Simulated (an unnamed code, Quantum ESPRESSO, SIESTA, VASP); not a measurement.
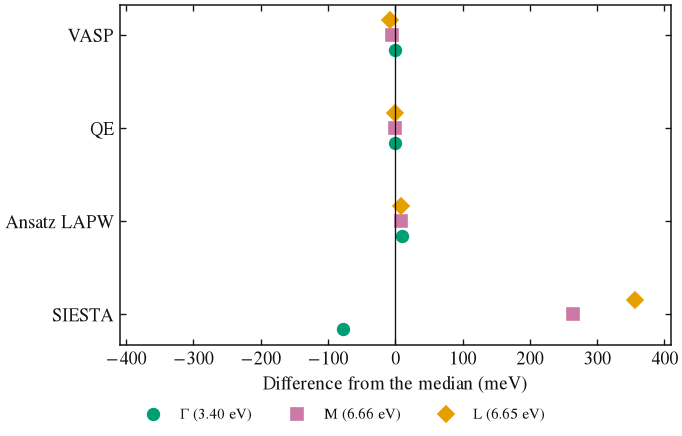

Direct gap at each named k point, for MgO, space group Pm, 2 atoms in the cell, atoms moved at random, drawn with an rms of 0.05 Å; a = 2.94 Å, b = 2.94 Å, c = 2.68 Å, α = 90.00°, β = 90.00°, γ = 120.00°. Four programs ran PBE (no spin polarisation, no spin-orbit coupling) on the same cell and 10×10×10 k mesh. The plot shows each result less the median of the plane-wave and all-electron runs, which the legend gives. In reduced coordinates of the cell that was run, M is (0.5, 0, 0) and L is (0.5, 0, 0.5). The smallest gap over all k points computed is less than these values: 3.02 eV in unnamed-code LAPW, from the valence top at a point off the named ones to the conduction bottom at Γ.

Q: What spread should one expect between these programs?

A: The plane-wave and all-electron programs (unnamed-code LAPW, Quantum ESPRESSO and VASP) agree within 18 meV at these points. SIESTA departs by up to +356 meV (at L).

```csv
program,kind,valence electrons,Γ (eV),M (eV),L (eV)
SIESTA,local basis,16,3.322,6.923,7.003
unnamed-code LAPW,all-electron,–,3.410,6.667,6.656
Quantum ESPRESSO,plane waves,8,3.400,6.659,6.647
VASP,plane waves,8,3.400,6.654,6.639
```

Settings. PseudoDojo 0.4 standard (PBE files), DZP (energy shift 0.002 Ry) basis, Fermi-Dirac smearing of 0.05 eV (SIESTA 5.4.2). all-electron LAPW, Fermi-Dirac smearing of 0.05 eV (unnamed code). SSSP 1.3 efficiency PBE, 748 eV cutoff, Fermi-Dirac smearing of 0.05 eV (Quantum ESPRESSO 7.5). VASP PAW PBE potentials, release 64 (Mg, O), 520 eV cutoff, Fermi-Dirac smearing of 0.05 eV (VASP).

LDA, GGA and most meta-GGA functionals understate gaps. The cell comes from a database of computed structures, and whether it is the stable form of this composition wasn't checked. SIESTA: the basis of atomic orbitals isn't converged, which shifts gaps and empty levels.

Time and hardware:

- unnamed code: 12 s of wall time on 1 thread of an AMD EPYC 9R45 (Zen 5), started by `dft run input.yaml --threads 1 --pin off --max-ram 3072MiB --backend cpu --events-out ev --progress --plain --runs-dir out`.
- Quantum ESPRESSO: 1 thread of an AMD EPYC 9R14 (Zen 4), started by `OMP_NUM_THREADS=1 pw.x -in pw.in > pw.out`.
- VASP: 1 core of an Intel Xeon Platinum 8488C (Sapphire Rapids), started by `mpirun -np 1 vasp_std > vasp.out`.
- SIESTA: 1 thread of an Arm Neoverse V1, started by `siesta < MgO.fdf > MgO.out 2>&1`.

Time is that of a single run on a host shared with other jobs, which can slow it. A run may also have computed things that aren't shown. The unnamed code was a development build.
